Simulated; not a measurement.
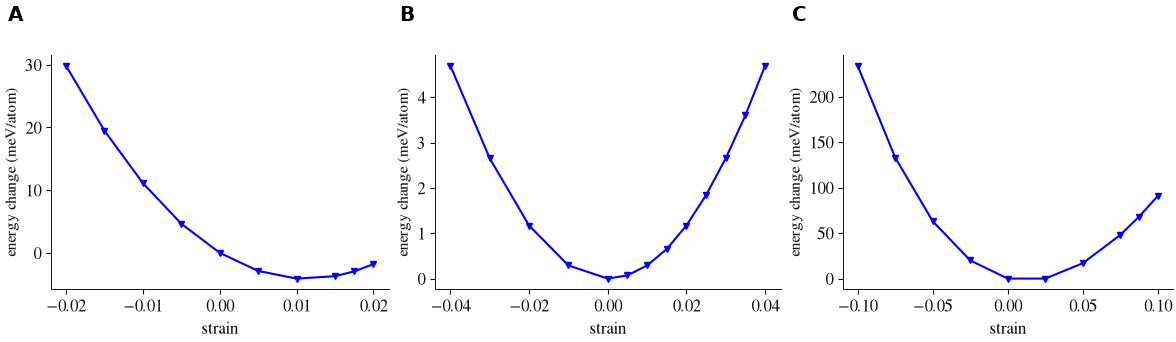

Each panel shows the energy change against strain for one of these solids: Os, P6_3/mmc (No. 194), 14.0 Å³/atom, strain pattern [0, 1, 0, 0, 0, 0]; PtS₂, P-3m1 (No. 164), 18.3 Å³/atom, strain pattern [1, 0, 0, 0, 0, 0]; SrO, Fm-3m (No. 225), 17.0 Å³/atom, strain pattern [0, 0, 0, 0, 1, 0].

How it was computed, with an electronic-structure code: homogeneous strain of a crystal along one Voigt pattern with engineering shear, fractional coordinates fixed, by plane-wave density functional theory with PAW datasets, free energies less that of the undisturbed cell, pressure positive in compression; scalar-relativistic. Level: PBE, no spin polarisation.

**Which panel belongs to which solid?**

A is Os (energy change from −4.11 meV/atom to 29.81 meV/atom); B is SrO (energy change from 0.00 meV/atom to 4.69 meV/atom); C is PtS₂ (energy change from 0 meV/atom to 234 meV/atom).

For Os, limits of the calculation: reference crystal is not relaxed.

For PtS₂, limits of the calculation: reference crystal is not relaxed.

For SrO, limits of the calculation: reference crystal is not relaxed.

Run times: 29 of the runs behind this (PBE single point; inputs of 2 to 3 atoms) took 0.99 to 18 s of wall time each (median 13 s), on one thread of various AMD EPYC, Arm Neoverse and Intel Xeon processors. The hosts were shared with other jobs. The program was a development build.
